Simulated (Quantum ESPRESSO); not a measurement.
# Geometry relaxation of AlRh

The run: geometry relaxation of AlRh (Pm-3m, 2 atoms in the cell). Method and program: Kohn-Sham DFT of a periodic cell, PBEsol, GBRV 1.5 PBEsol, no spin polarisation (Quantum ESPRESSO 7.5).

The structure derives from a Materials Project entry.

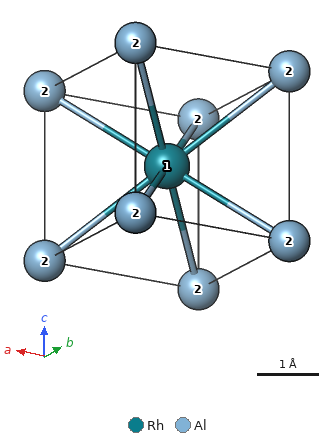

The input geometry (ball-and-stick view of the cell of the calculation, seen at an oblique angle; atoms are numbered from 1 in the order of the input). An atom can appear more than once, as a periodic image.

Input file:
```
&CONTROL
  calculation = 'relax'
  prefix = 'pwscf'
  outdir = './tmp'
  pseudo_dir = './pseudo'
  tprnfor = .true.
  tstress = .true.
  disk_io = 'low'
  nstep = 40
  forc_conv_thr = 0.0004
  etot_conv_thr = 1d-05
/
&SYSTEM
  ibrav = 0
  A = 2.97732247
  nat = 2
  ntyp = 2
  ecutwfc = 45
  ecutrho = 360
  nbnd = 15
  occupations = 'smearing'
  smearing = 'fd'
  degauss = 0.00367493
/
&ELECTRONS
  conv_thr = 4d-10
  electron_maxstep = 120
  mixing_beta = 0.5
/
&IONS
  ion_dynamics = 'bfgs'
/
ATOMIC_SPECIES
Rh   102.9055 rh_pbesol_v1.4.uspp.F.UPF
Al    26.9815 al_pbesol_v1.uspp.F.UPF
CELL_PARAMETERS alat
   1.0000000000    0.0000000000    0.0000000000
   0.0000000000    1.0000000000    0.0000000000
   0.0000000000    0.0000000000    1.0000000000
ATOMIC_POSITIONS alat
Rh     0.5000000000    0.5000000000    0.5000000000
Al     0.0000000000    0.0000000000    0.0000000000
K_POINTS automatic
9 9 9 0 0 0
```

Hardware: 2 threads of Intel Xeon (Granite Rapids), 128 GiB of memory available, shared host.

Launched with:
```bash
OMP_NUM_THREADS=1 mpirun -n 2 pw.x -nk 2 -in pw.in > pw.out
```

What the program printed:
```
This program is part of the open-source Quantum ESPRESSO suite
     for quantum simulation of materials; please cite
         "P. Giannozzi et al., J. Phys.:Condens. Matter 21 395502 (2009);
         "P. Giannozzi et al., J. Phys.:Condens. Matter 29 465901 (2017);
         "P. Giannozzi et al., J. Chem. Phys. 152 154105 (2020);
          URL
     in publications or presentations arising from this work. More details at

     Message from routine setup:
     using ibrav=0 with symmetry is DISCOURAGED, use correct ibrav instead

     K-points division:     npool     =       2
     Subspace diagonalization in iterative solution of the eigenvalue problem:
     a serial algorithm will be used

     G-vector sticks info
     --------------------
     sticks:   dense  smooth     PW     G-vecs:    dense   smooth      PW
     Sum         889     441    145                20377     7153    1309

     Using Slab Decomposition

     bravais-lattice index     =            0
     lattice parameter (alat)  =       5.6263  a.u.
     unit-cell volume          =     178.1042 (a.u.)^3
     number of atoms/cell      =            2
     number of atomic types    =            2
     number of electrons       =        18.00
     number of Kohn-Sham states=           15
     kinetic-energy cutoff     =      45.0000  Ry
     charge density cutoff     =     360.0000  Ry
     scf convergence threshold =      4.0E-10
     mixing beta               =       0.5000
     number of iterations used =            8  plain     mixing
     energy convergence thresh.=      1.0E-05
     force convergence thresh. =      4.0E-04
     Exchange-correlation= SLA  PW   PSX  PSC
                           (   1   4  10   8   0   0   0)
     nstep                     =           40

     celldm(1)=   5.626324  celldm(2)=   0.000000  celldm(3)=   0.000000
     celldm(4)=   0.000000  celldm(5)=   0.000000  celldm(6)=   0.000000

     crystal axes: (cart. coord. in units of alat)
               a(1) = (   1.000000   0.000000   0.000000 )
               a(2) = (   0.000000   1.000000   0.000000 )
               a(3) = (   0.000000   0.000000   1.000000 )

     reciprocal axes: (cart. coord. in units 2 pi/alat)
               b(1) = (  1.000000  0.000000  0.000000 )
               b(2) = (  0.000000  1.000000  0.000000 )
               b(3) = (  0.000000  0.000000  1.000000 )

     PseudoPot. # 1 for Rh read from file:
     rh_pbesol_v1.4.uspp.F.UPF
     Pseudo is Ultrasoft + core correction, Zval = 15.0
     Generated by new atomic code, or converted to UPF format
     Using radial grid of  969 points,  7 beta functions with:
                l(1) =   0
                l(2) =   0
                l(3) =   1
                l(4) =   1
                l(5) =   2
                l(6) =   2
                l(7) =   2
     Q(r) pseudized with  8 coefficients,  rinner =    1.200   1.200   1.200
                                                       1.200   1.200

     PseudoPot. # 2 for Al read from file:
     al_pbesol_v1.uspp.F.UPF
     Pseudo is Ultrasoft + core correction, Zval =  3.0
     Generated by new atomic code, or converted to UPF format
     Using radial grid of  893 points,  3 beta functions with:
                l(1) =   0
                l(2) =   1
                l(3) =   2
     Q(r) pseudized with  8 coefficients,  rinner =    0.900   0.900   0.900
                                                       0.900   0.900

     atomic species   valence    mass     pseudopotential
     Rh               15.00   102.90550     Rh( 1.00)
     Al                3.00    26.98150     Al( 1.00)

     48 Sym. Ops., with inversion, found

   Cartesian axes

     site n.     atom                  positions (alat units)
         1        Rh     tau(   1) = (   0.5000000   0.5000000   0.5000000  )
         2        Al     tau(   2) = (   0.0000000   0.0000000   0.0000000  )

     number of k points=    35  Fermi-Dirac smearing, width (Ry)=  0.0037
                       cart. coord. in units 2pi/alat
        k(    1) = (   0.0000000   0.0000000   0.0000000), wk =   0.0027435
        k(    2) = (   0.0000000   0.0000000   0.1111111), wk =   0.0164609
        k(    3) = (   0.0000000   0.0000000   0.2222222), wk =   0.0164609
        k(    4) = (   0.0000000   0.0000000   0.3333333), wk =   0.0164609
        k(    5) = (   0.0000000   0.0000000   0.4444444), wk =   0.0164609
        k(    6) = (   0.0000000   0.1111111   0.1111111), wk =   0.0329218
        k(    7) = (   0.0000000   0.1111111   0.2222222), wk =   0.0658436
        k(    8) = (   0.0000000   0.1111111   0.3333333), wk =   0.0658436
        k(    9) = (   0.0000000   0.1111111   0.4444444), wk =   0.0658436
        k(   10) = (   0.0000000   0.2222222   0.2222222), wk =   0.0329218
        k(   11) = (   0.0000000   0.2222222   0.3333333), wk =   0.0658436
        k(   12) = (   0.0000000   0.2222222   0.4444444), wk =   0.0658436
        k(   13) = (   0.0000000   0.3333333   0.3333333), wk =   0.0329218
        k(   14) = (   0.0000000   0.3333333   0.4444444), wk =   0.0658436
        k(   15) = (   0.0000000   0.4444444   0.4444444), wk =   0.0329218
        k(   16) = (   0.1111111   0.1111111   0.1111111), wk =   0.0219479
        k(   17) = (   0.1111111   0.1111111   0.2222222), wk =   0.0658436
        k(   18) = (   0.1111111   0.1111111   0.3333333), wk =   0.0658436
        k(   19) = (   0.1111111   0.1111111   0.4444444), wk =   0.0658436
        k(   20) = (   0.1111111   0.2222222   0.2222222), wk =   0.0658436
        k(   21) = (   0.1111111   0.2222222   0.3333333), wk =   0.1316872
        k(   22) = (   0.1111111   0.2222222   0.4444444), wk =   0.1316872
        k(   23) = (   0.1111111   0.3333333   0.3333333), wk =   0.0658436
        k(   24) = (   0.1111111   0.3333333   0.4444444), wk =   0.1316872
        k(   25) = (   0.1111111   0.4444444   0.4444444), wk =   0.0658436
        k(   26) = (   0.2222222   0.2222222   0.2222222), wk =   0.0219479
        k(   27) = (   0.2222222   0.2222222   0.3333333), wk =   0.0658436
        k(   28) = (   0.2222222   0.2222222   0.4444444), wk =   0.0658436
        k(   29) = (   0.2222222   0.3333333   0.3333333), wk =   0.0658436
        k(   30) = (   0.2222222   0.3333333   0.4444444), wk =   0.1316872
        k(   31) = (   0.2222222   0.4444444   0.4444444), wk =   0.0658436
        k(   32) = (   0.3333333   0.3333333   0.3333333), wk =   0.0219479
        k(   33) = (   0.3333333   0.3333333   0.4444444), wk =   0.0658436
        k(   34) = (   0.3333333   0.4444444   0.4444444), wk =   0.0658436
        k(   35) = (   0.4444444   0.4444444   0.4444444), wk =   0.0219479

     Dense  grid:    20377 G-vectors     FFT dimensions: (  36,  36,  36)

     Smooth grid:     7153 G-vectors     FFT dimensions: (  25,  25,  25)

     Initial potential from superposition of free atoms

     starting charge      17.4976, renormalised to      18.0000

     negative rho (up, down):  5.387E-02 0.000E+00
     Starting wfcs are   16 randomized atomic wfcs

     Self-consistent Calculation

     iteration #  1     ecut=    45.00 Ry     beta= 0.50
     Davidson diagonalization with overlap
     ethr =  1.00E-02,  avg # of iterations =  4.8

     negative rho (up, down):  5.627E-02 0.000E+00

     total energy              =    -177.53632164 Ry
     estimated scf accuracy    <       1.01743360 Ry

     iteration #  2     ecut=    45.00 Ry     beta= 0.50
     Davidson diagonalization with overlap
     ethr =  5.65E-03,  avg # of iterations =  2.0

     negative rho (up, down):  5.517E-02 0.000E+00

     total energy              =    -177.80786376 Ry
     estimated scf accuracy    <       1.09458632 Ry

     iteration #  3     ecut=    45.00 Ry     beta= 0.50
     Davidson diagonalization with overlap
     ethr =  5.65E-03,  avg # of iterations =  1.2

     negative rho (up, down):  5.486E-02 0.000E+00

     total energy              =    -177.98315914 Ry
     estimated scf accuracy    <       0.00426296 Ry

     iteration #  4     ecut=    45.00 Ry     beta= 0.50
     Davidson diagonalization with overlap
     ethr =  2.37E-05,  avg # of iterations =  3.5

     negative rho (up, down):  5.501E-02 0.000E+00

     total energy              =    -177.98495131 Ry
     estimated scf accuracy    <       0.00182142 Ry

     iteration #  5     ecut=    45.00 Ry     beta= 0.50
     Davidson diagonalization with overlap
     ethr =  1.01E-05,  avg # of iterations =  1.1

     negative rho (up, down):  5.516E-02 0.000E+00

     total energy              =    -177.98499339 Ry
     estimated scf accuracy    <       0.00017490 Ry

     iteration #  6     ecut=    45.00 Ry     beta= 0.50
     Davidson diagonalization with overlap
     ethr =  9.72E-07,  avg # of iterations =  2.2

     negative rho (up, down):  5.516E-02 0.000E+00

     total energy              =    -177.98501957 Ry
     estimated scf accuracy    <       0.00000057 Ry

     iteration #  7     ecut=    45.00 Ry     beta= 0.50
     Davidson diagonalization with overlap
     ethr =  3.18E-09,  avg # of iterations =  2.8

     negative rho (up, down):  5.517E-02 0.000E+00

     total energy              =    -177.98501981 Ry
     estimated scf accuracy    <       0.00000003 Ry

     iteration #  8     ecut=    45.00 Ry     beta= 0.50
     Davidson diagonalization with overlap
     ethr =  1.75E-10,  avg # of iterations =  2.3

     negative rho (up, down):  5.517E-02 0.000E+00

     total energy              =    -177.98501982 Ry
     estimated scf accuracy    <          6.0E-09 Ry

     iteration #  9     ecut=    45.00 Ry     beta= 0.50
     Davidson diagonalization with overlap
     ethr =  3.34E-11,  avg # of iterations =  1.2

     negative rho (up, down):  5.517E-02 0.000E+00

     End of self-consistent calculation

          k = 0.0000 0.0000 0.0000 (   925 PWs)   bands (ev):

   -30.2521 -30.2521 -30.2521   5.5387  11.4555  11.4555  14.7402  14.7402
    14.7402  21.4816  21.4816  21.4816  26.0427  26.0427  29.9889

          k = 0.0000 0.0000 0.1111 (   908 PWs)   bands (ev):

   -30.2698 -30.2506 -30.2506   5.7726  11.5274  11.5299  14.5122  14.5122
    14.7636  20.3070  21.8999  21.8999  25.6695  26.9112  30.7724

          k = 0.0000 0.0000 0.2222 (   908 PWs)   bands (ev):

   -30.3143 -30.2468 -30.2468   6.4513  11.6095  11.7179  14.0110  14.0110
    14.8236  18.4469  22.9743  22.9743  24.7876  27.8594  32.3630

          k = 0.0000 0.0000 0.3333 (   884 PWs)   bands (ev):

   -30.3646 -30.2424 -30.2424   7.5069  11.2707  11.9516  13.5308  13.5308
    14.8931  17.1801  23.8640  24.4167  24.4167  28.4452  30.1917

          k = 0.0000 0.0000 0.4444 (   888 PWs)   bands (ev):

   -30.3972 -30.2396 -30.2396   8.8115  10.2550  12.1158  13.2530  13.2530
    14.9392  16.7549  23.2922  25.9922  25.9922  28.2675  28.2676

          k = 0.0000 0.1111 0.1111 (   913 PWs)   bands (ev):

   -30.2688 -30.2676 -30.2491   6.0025  11.5919  11.6206  14.2628  14.4853
    14.5966  20.4829  20.8627  22.3076  25.9197  27.4594  31.3671

          k = 0.0000 0.1111 0.2222 (   906 PWs)   bands (ev):

   -30.3126 -30.2642 -30.2453   6.6678  11.6824  11.8148  13.7564  14.0375
    14.6232  18.7186  21.6093  23.3585  25.3463  28.6858  31.2184

          k = 0.0000 0.1111 0.3333 (   898 PWs)   bands (ev):

   -30.3627 -30.2597 -30.2410   7.6976  11.3183  12.0501  13.4116  13.5679
    14.6987  17.3292  22.6188  24.7297  24.7727  29.0506  29.6532

          k = 0.0000 0.1111 0.4444 (   899 PWs)   bands (ev):

   -30.3952 -30.2567 -30.2381   8.9712  10.2963  12.2318  13.2684  13.2940
    14.7500  16.7606  23.1004  24.9630  26.3692  27.2947  28.2495

          k = 0.0000 0.2222 0.2222 (   901 PWs)   bands (ev):

   -30.3095 -30.3068 -30.2415   7.2855  11.7094  12.1094  13.3083  14.0339
    14.2445  18.8102  20.3011  24.3374  25.2495  29.5162  30.4078

          k = 0.0000 0.2222 0.3333 (   895 PWs)   bands (ev):

   -30.3578 -30.3031 -30.2372   8.2096  11.3398  12.3872  13.2351  13.6619
    14.2562  17.5645  20.9596  24.4889  25.5931  28.0150  30.1559

          k = 0.0000 0.2222 0.4444 (   902 PWs)   bands (ev):

   -30.3900 -30.2998 -30.2344   9.2524  10.5511  12.5744  13.3600  13.4005
    14.3142  16.7349  22.0877  23.4166  26.8338  27.0139  28.7685

          k = 0.0000 0.3333 0.3333 (   894 PWs)   bands (ev):

   -30.3532 -30.3512 -30.2330   8.8539  11.2494  12.8732  13.2563  13.7255
    13.8632  17.2695  20.2399  23.3704  26.3238  27.8863  30.2480

          k = 0.0000 0.3333 0.4444 (   905 PWs)   bands (ev):

   -30.3841 -30.3486 -30.2302   9.3139  11.1798  13.1129  13.5266  13.5465
    13.8768  16.5419  20.7707  22.0146  26.6218  27.9085  30.4345

          k = 0.0000 0.4444 0.4444 (   906 PWs)   bands (ev):

   -30.3804 -30.3800 -30.2275   9.2629  11.7475  13.6046  13.6243  13.6901
    13.7264  16.1094  20.1069  21.0571  26.3596  29.1789  30.4127

          k = 0.1111 0.1111 0.1111 (   913 PWs)   bands (ev):

   -30.2678 -30.2661 -30.2661   6.2282  11.6884  11.6884  14.2054  14.3428
    14.3428  20.8639  20.8639  21.3516  27.1550  27.1550  31.8722

          k = 0.1111 0.1111 0.2222 (   914 PWs)   bands (ev):

   -30.3109 -30.2632 -30.2621   6.8792  11.8027  11.8717  13.7884  13.7942
    14.3938  19.0202  21.7563  22.0824  26.4489  28.8432  30.8525

          k = 0.1111 0.1111 0.3333 (   902 PWs)   bands (ev):

   -30.3607 -30.2586 -30.2576   7.8809  11.4066  12.1154  13.2401  13.6607
    14.4831  17.5230  22.6682  23.2182  25.8676  28.3440  30.2703

          k = 0.1111 0.1111 0.4444 (   897 PWs)   bands (ev):

   -30.3931 -30.2556 -30.2547   9.1097  10.3893  12.3374  12.8673  13.7521
    14.5436  16.7979  23.1144  24.6198  25.8527  26.3463  29.1561

          k = 0.1111 0.2222 0.2222 (   900 PWs)   bands (ev):

   -30.3078 -30.3051 -30.2587   7.4797  11.8696  12.1273  13.3606  13.8171
    13.9866  19.2322  20.4618  22.6952  26.6176  29.5800  29.7904

          k = 0.1111 0.2222 0.3333 (   902 PWs)   bands (ev):

   -30.3559 -30.3014 -30.2542   8.3704  11.5024  12.3316  13.0902  13.7850
    14.0402  17.8774  21.1453  23.5642  25.4652  28.1371  29.9510

          k = 0.1111 0.2222 0.4444 (   909 PWs)   bands (ev):

   -30.3880 -30.2982 -30.2513   9.3502  10.7327  12.4935  12.7878  14.1056
    14.1979  16.8525  22.2625  23.6996  24.7016  27.0007  29.3823

          k = 0.1111 0.3333 0.3333 (   908 PWs)   bands (ev):

   -30.3514 -30.3494 -30.2498   8.9820  11.4181  12.5431  13.0867  13.9191
    13.9619  17.6812  20.3038  23.6051  24.4571  28.8161  29.7764

          k = 0.1111 0.3333 0.4444 (   914 PWs)   bands (ev):

   -30.3821 -30.3468 -30.2470   9.4187  11.3489  12.5105  12.9852  14.0284
    14.5637  16.7652  20.8631  22.1002  24.9259  28.2012  29.0870

          k = 0.1111 0.4444 0.4444 (   911 PWs)   bands (ev):

   -30.3785 -30.3781 -30.2441   9.3812  11.9407  12.5551  12.7355  14.7458
    14.8217  16.2930  20.1370  20.9276  25.2143  28.6513  28.9341

          k = 0.2222 0.2222 0.2222 (   907 PWs)   bands (ev):

   -30.3046 -30.3009 -30.3009   8.0215  12.1387  12.1387  13.4955  13.5061
    13.5061  20.2319  20.2319  21.3340  27.9305  28.0548  28.0548

          k = 0.2222 0.2222 0.3333 (   907 PWs)   bands (ev):

   -30.3512 -30.2983 -30.2961   8.7928  11.8043  12.0527  13.1997  13.6372
    13.9916  18.5422  21.4652  21.7933  26.0990  26.1883  29.0121

          k = 0.2222 0.2222 0.4444 (   918 PWs)   bands (ev):

   -30.3830 -30.2951 -30.2929   9.5555  11.1610  11.9270  13.1204  13.7505
    14.9163  17.1145  22.4744  22.7384  24.5910  24.6850  29.2728

          k = 0.2222 0.3333 0.3333 (   910 PWs)   bands (ev):

   -30.3467 -30.3448 -30.2923   9.3133  11.5945  11.9286  13.2626  14.1057
    14.2181  18.6921  20.3754  22.2055  24.2656  26.7606  27.4693

          k = 0.2222 0.3333 0.4444 (   920 PWs)   bands (ev):

   -30.3772 -30.3422 -30.2892   9.6918  11.4382  11.6803  13.2542  14.2517
    15.4658  17.3535  20.8639  22.1371  23.4820  25.7556  27.7617

          k = 0.2222 0.4444 0.4444 (   912 PWs)   bands (ev):

   -30.3736 -30.3733 -30.2861   9.7048  11.5238  11.6297  13.1882  15.3852
    15.9845  17.0847  20.0144  20.5952  23.8701  26.6037  26.8103

          k = 0.3333 0.3333 0.3333 (   931 PWs)   bands (ev):

   -30.3422 -30.3396 -30.3396   9.7122  11.3961  11.3961  14.2237  14.2237
    14.6442  20.0014  20.0014  20.4156  24.9237  25.3650  25.3650

          k = 0.3333 0.3333 0.4444 (   919 PWs)   bands (ev):

   -30.3716 -30.3378 -30.3361   9.9952  11.1003  11.1933  14.2930  14.5506
    16.1677  18.1008  20.1407  21.4034  23.5780  24.2002  26.0460

          k = 0.3333 0.4444 0.4444 (   917 PWs)   bands (ev):

   -30.3681 -30.3679 -30.3336  10.1250  10.9243  10.9682  14.4869  15.5895
    17.0586  18.3467  19.2422  20.3523  23.3072  24.7958  24.8565

          k = 0.4444 0.4444 0.4444 (   925 PWs)   bands (ev):

   -30.3647 -30.3643 -30.3643  10.4193  10.6240  10.6240  15.6567  15.6567
    18.1082  18.5754  19.4906  19.4906  23.4011  23.4011  23.8119

     the Fermi energy is    16.3692 ev

!    total energy              =    -177.98501982 Ry
     estimated scf accuracy    <          1.4E-10 Ry
     smearing contrib. (-TS)   =      -0.00017795 Ry
     internal energy E=F+TS    =    -177.98484187 Ry

     The total energy is F=E-TS. E is the sum of the following terms:
     one-electron contribution =     -52.14473189 Ry
     hartree contribution      =      39.25320803 Ry
     xc contribution           =     -34.26156347 Ry
     ewald contribution        =    -130.83175455 Ry

     convergence has been achieved in   9 iterations

     negative rho (up, down):  5.517E-02 0.000E+00

     Forces acting on atoms (cartesian axes, Ry/au):

     atom    1 type  1   force =     0.00000000    0.00000000    0.00000000
     atom    2 type  2   force =     0.00000000    0.00000000    0.00000000

     Total force =     0.000000     Total SCF correction =     0.000000

     Computing stress (Cartesian axis) and pressure

     negative rho (up, down):  5.517E-02 0.000E+00
          total   stress  (Ry/bohr**3)                   (kbar)     P=      -10.99
  -0.00007471   0.00000000   0.00000000          -10.99        0.00        0.00
   0.00000000  -0.00007471   0.00000000            0.00      -10.99        0.00
   0.00000000   0.00000000  -0.00007471            0.00        0.00      -10.99

     BFGS Geometry Optimization
     Energy error            =      0.0E+00 Ry
     Gradient error          =      0.0E+00 Ry/Bohr

     bfgs converged in   1 scf cycles and   0 bfgs steps
     (criteria: energy <  1.0E-05 Ry, force <  4.0E-04 Ry/Bohr)

     End of BFGS Geometry Optimization

     Final energy             =    -177.9850198200 Ry
Begin final coordinates

ATOMIC_POSITIONS (alat)
Rh               0.5000000000        0.5000000000        0.5000000000
Al               0.0000000000        0.0000000000        0.0000000000
End final coordinates

=------------------------------------------------------------------------------=
   JOB DONE.
=------------------------------------------------------------------------------=
```

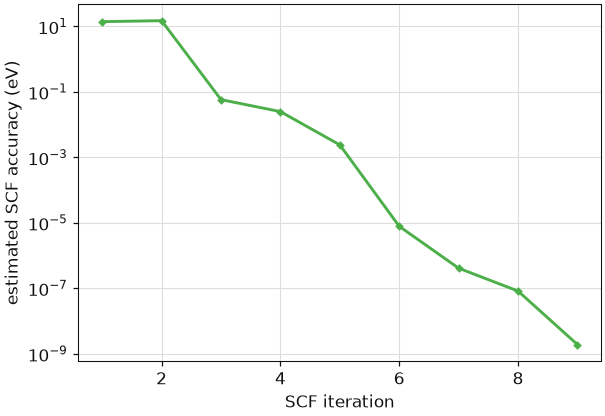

Convergence of the self-consistent field: estimated SCF accuracy against the iteration. The field takes 9 iterations in all.

Summary:

| quantity | value |
| --- | --- |
| outcome | converged |
| space group (tolerance 0.01 Å) | Pm-3m (221) |
| electrons treated | 18 |
| free energy | −2421.6096 eV |
| Fermi energy | 16.369 eV |
| gap on the k-point mesh | none (metallic) |
| pressure | −1.10 GPa |
| final volume | 26.39 Å³ |
| largest force (length of the vector) | under 0.001 eV/Å |
| wall time | 4.1 s (CPU time 7.7 s) |
| peak memory | 0.22 GiB |

Notes:

Notes on the run: negative rho.
